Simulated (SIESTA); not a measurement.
# A series of single points on Pb

System: Pb (1 atom in the cell).
Method: Kohn-Sham DFT of a periodic cell, PBEsol, PseudoDojo 0.4 standard, converted to PSML, no spin polarisation (SIESTA 5.4.2).

The 7 runs differ only in the geometry, by an even scaling of the cell at fixed fractional positions. The structure derives from an entry of the Crystallography Open Database.

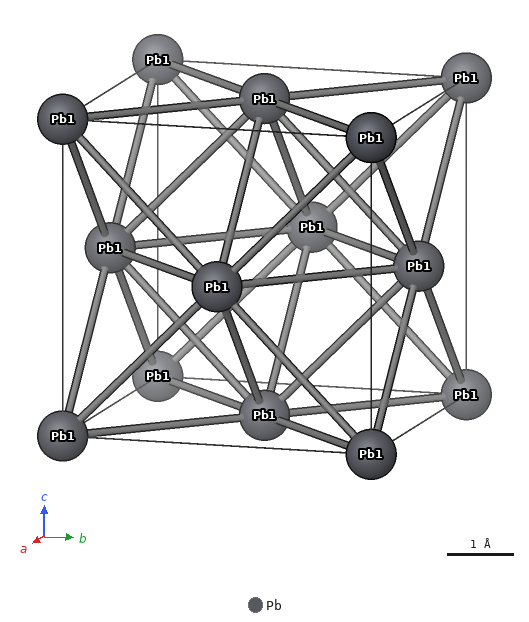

Figure 1. The structure of run 4 (ball-and-stick view of the cell 4 times as large as that of the calculation, set on its symmetry axes, seen slightly off an axis; atoms are numbered from 1 in the order of the input). An atom can appear more than once, as a periodic image.

**Input of run 4**
```
SystemName                      Lead
SystemLabel                     Pb
NumberOfSpecies                 1
NumberOfAtoms                   1
%block ChemicalSpeciesLabel
  1  82 Pb
%endblock ChemicalSpeciesLabel

LatticeConstant                 1.0 Ang
%block LatticeVectors
     0.0000000000     2.4750200000     2.4750200000
     2.4750200000     0.0000000000     2.4750200000
     2.4750200000     2.4750200000     0.0000000000
%endblock LatticeVectors
AtomicCoordinatesFormat         Fractional
%block AtomicCoordinatesAndAtomicSpecies
     0.0000000000     0.0000000000     0.0000000000  1  Pb
%endblock AtomicCoordinatesAndAtomicSpecies

%block kgrid.MonkhorstPack
    9   0   0  0.0
    0   9   0  0.0
    0   0   9  0.0
%endblock kgrid.MonkhorstPack
XC.Functional                   GGA
XC.Authors                      PBEsol
PAO.BasisSize                   DZP
PAO.EnergyShift                 0.003 Ry
Mesh.Cutoff                     500 Ry
OccupationFunction              FD
ElectronicTemperature           0.05 eV
MaxSCFIterations                120
SCF.MustConverge                false
SCF.Mixer.Method                Pulay
SCF.Mixer.Weight                0.25
SCF.Mixer.History               8
SCF.DM.Tolerance                5.0e-05
SCF.H.Tolerance                 1.0e-03 eV
WriteForces                     true
Charge.Mulliken                 end
%block PAO.Basis
  Pb 4
  n=6 0 2
    6.155 0.000
  n=6 1 2
    8.826 0.000
  n=5 2 2
    4.164 0.000
  n=6 2 1
    8.826
%endblock PAO.Basis
```

Command:
```bash
siesta < Pb.fdf > Pb.out 2>&1
```

Run 5 differs from it as follows:
```diff
-     0.0000000000     2.4750200000     2.4750200000
-     2.4750200000     0.0000000000     2.4750200000
-     2.4750200000     2.4750200000     0.0000000000
+     0.0000000000     2.4914113386     2.4914113386
+     2.4914113386     0.0000000000     2.4914113386
+     2.4914113386     2.4914113386     0.0000000000
```

**Results, with one run withheld**

```tsv
run	volume per atom (Å³)	free energy per atom, from the lowest run given (meV)	pressure (GPa)
1	28.503	17.28	3.27
2	29.110	7.41	1.99
3	29.716	1.92	0.96
4	30.323	0.00	0.05
5	30.929	?	?
6	31.535	6.43	−1.56
7	32.142	13.62	−2.26
```

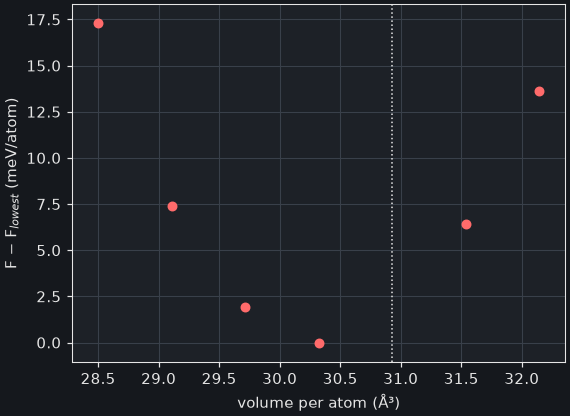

Figure 2. Free energy per atom of the runs given; the dotted line marks run 5.

What should run 5 give?

A cubic polynomial in V^(−2/3) (the Birch–Murnaghan form), fitted to the 6 runs given, misses them by at most 0.10 meV per atom. With x = V^(−2/3) − 0.10317 Å⁻², it reads F = 0.19781 + 587.99 x + 9.0279e+05 x² + 4.6185e+06 x³ (meV per atom). At run 5 it gives 1.74 meV per atom, and the run itself gives 1.67. The slope of the fit gives a pressure −dF/dV of −0.84 GPa there, and the run prints −0.91 GPa. The two needn't agree exactly: the fit is approximate, and the printed stress carries an error of its own. The fit has its minimum at 30.320 Å³ per atom, where V d²F/dV² gives 44.6 GPa: the bulk modulus at this level, since symmetry fixes the shape and the positions.

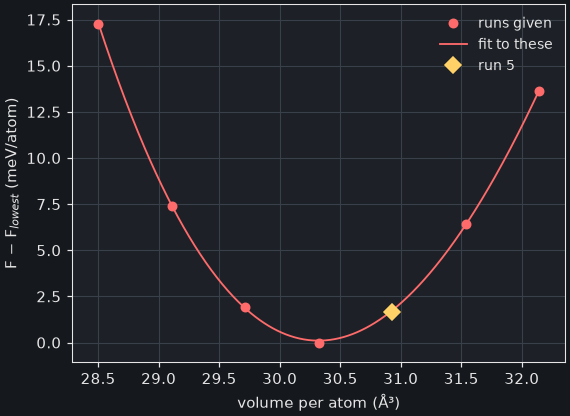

Figure 3. The fit and the withheld run.

**Some lines of the output (run 5)**
```
[...]
outcell: Cell volume (Ang**3)        :     30.9290
stepf: Fermi-Dirac step function
siesta: Etot    =     -1911.818032
siesta: FreeEng =     -1911.821015
        iscf     Eharris(eV)        E_KS(eV)     FreeEng(eV)     dDmax    Ef(eV) dHmax(eV)
siesta: E_KS(eV) =            -1911.8615
siesta: E_KS - E_eggbox =     -1911.8615
siesta: Etot    =     -1911.861459
siesta: FreeEng =     -1911.864514
siesta:         Fermi =      -4.312556
siesta: Cell volume =         30.929030 Ang**3
    Orbital volume contribution        =           1.546202 eV
```

Notes: Points of doubt noted for this run: mulliken charges of long orbitals. Spin–orbit coupling is left out, which matters for Pb. With a small basis of atomic orbitals these values can differ much from converged plane-wave results.

Timing: 7 timed runs behind this (PBEsol single point) took 13 to 20 s of wall time each (median 16 s), on one thread of Arm Neoverse V2. The hosts were shared with other jobs, which can slow a run.
